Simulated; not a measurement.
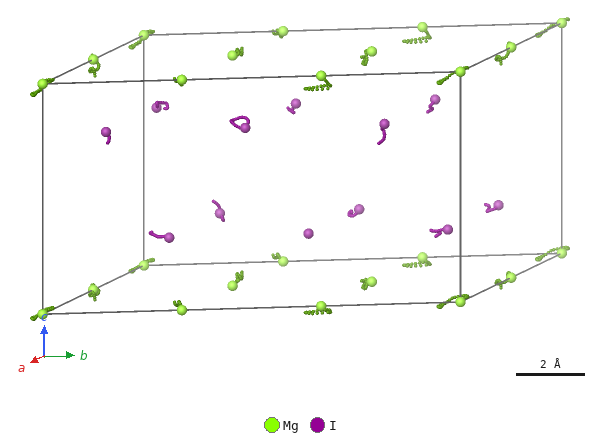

A Born-Oppenheimer molecular dynamics run of an 18-atom cell of MgI2 (set up in P-3m1), 240 fs long. Dots mark each atom's position at evenly spaced times, in the colour of its element; spheres stand at the starting positions. Seen slightly off an axis in the simulation cell.

Level of theory: DFT LDA, scalar-relativistic, plane waves, PAW. Set-up: plane-wave cutoff 420 eV; k-point mesh 1 × 1 × 1; Fermi-Dirac smearing 0.05 eV; low-accuracy preset; Langevin thermostat and barostat (NPT); set temperature 900 K; time step 3 fs; friction 0.005 per fs; target pressure 1 GPa.

Input file:
```yaml
accuracy: low
crystal:
  lattice:
    - [8.3628, 0.0, 0.0]
    - [-6.2721, 10.863596, 0.0]
    - [0.0, 0.0, 6.9488]
  atoms:
    - { symbol: Mg, position: [0.0, 0.0, 0.0] }
    - { symbol: I, position: [0.1666667, 0.2222222, 0.25] }
    - { symbol: I, position: [0.3333333, 0.1111111, 0.75] }
    - { symbol: Mg, position: [0.0, 0.3333333, 0.0] }
    - { symbol: I, position: [0.1666667, 0.5555556, 0.25] }
    - { symbol: I, position: [0.3333333, 0.4444444, 0.75] }
    - { symbol: Mg, position: [0.0, 0.6666667, 0.0] }
    - { symbol: I, position: [0.1666667, 0.8888889, 0.25] }
    - { symbol: I, position: [0.3333333, 0.7777778, 0.75] }
    - { symbol: Mg, position: [0.5, 0.0, 0.0] }
    - { symbol: I, position: [0.6666667, 0.2222222, 0.25] }
    - { symbol: I, position: [0.8333333, 0.1111111, 0.75] }
    - { symbol: Mg, position: [0.5, 0.3333333, 0.0] }
    - { symbol: I, position: [0.6666667, 0.5555556, 0.25] }
    - { symbol: I, position: [0.8333333, 0.4444444, 0.75] }
    - { symbol: Mg, position: [0.5, 0.6666667, 0.0] }
    - { symbol: I, position: [0.6666667, 0.8888889, 0.25] }
    - { symbol: I, position: [0.8333333, 0.7777778, 0.75] }
basis:
  ecutwfc: 420.0
kpoints:
  mp_grid: { grid: [1, 1, 1] }
hamiltonian:
  xc: lda
scf:
  occupations: { method: fermi_dirac, width: 0.05 }
  lower_state_search: "off"
md:
  timestep: 3.0
  n_steps: 80
  ensemble: npt_langevin
  temperature: 900.0
  initial_velocities: maxwell_boltzmann
  seed: 140041
  friction: 0.005
  pressure: 1.0
  fix_cell: [shape]
```

Run as
```bash
dft run input.yaml --threads 2 --pin off --max-ram 5120MiB --backend cpu --events-out ev --progress --plain --runs-dir out
```

Describe the motion.

Root-mean-square distances from the starting positions over the second half, with the common drift of all atoms taken out: Mg 0.36 Å, I 0.31 Å. That is small against the typical shortest distance between atoms in the first frame, about 3.0 Å: the atoms vibrate about their sites and the arrangement holds. Over the second half the temperature averages 787 K (spread ±105 K). The potential energy still changes at the end, so equilibrium isn't shown. The potential energy in the second half lies on average 77.1 meV per atom above the first frame. The mean pressure there is 1.6 GPa. The volume ends −8.3 % from the start. The conserved quantity stays between −0.15 and 0.034 meV per atom of its start. A straight-line fit has a slope that amounts to −0.072 meV per atom over 240 fs (under 0.1 % of the mean kinetic energy), and the ripple about it is 0.2 % of the kinetic energy's fluctuation. With a drift under 2 % and a ripple under 7 %, the integration is accurate.

Limits of the set-up: the program's low-accuracy preset was used.

The run took 12 min on 2 threads of Intel(R) Xeon(R) Processor @ 2.50GHz (Skylake/Cascade Lake) (shared host), peak memory 0.67 GiB.
